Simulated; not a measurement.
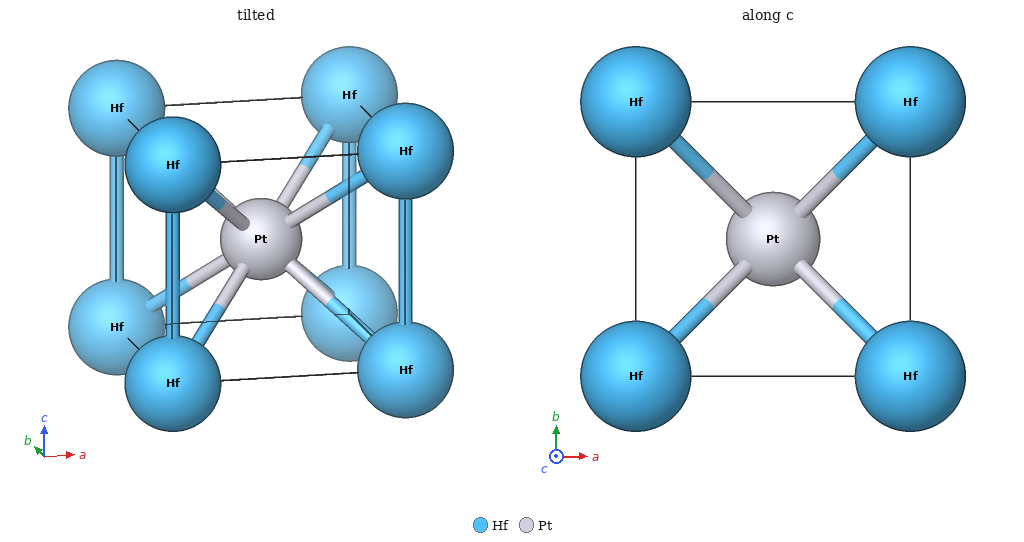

Structure drawing (ball-and-stick), viewed slightly off an axis and along the c axis. The frame is the conventional unit cell; atoms at its boundary are shown with their periodic copies.

Caption:

The formula is HfPt. Symmetry: P4/mmm (No. 123), primitive tetragonal lattice. The cell has 2 atoms, namely 1 Hf, 1 Pt. Every Hf atom has eight Pt and two Hf as neighbours. Pt bonds to eight Hf and two Pt. Some metal-metal contacts may not be counted. The bonds build a three-dimensional framework.

It goes back to a structure as deposited in the Crystallography Open Database. The cell was then strained or its atoms displaced on purpose. An electronic-structure calculation with the program was run on it.

At this level of theory the cell isn't at rest (compressed, at 6 GPa), so its distances can differ from those at equilibrium, the more so the softer the solid.

The PBEsol single point behind this (2 atoms in its input) took 10 s (wall time) on one thread (processor not recorded). The program was a development build.
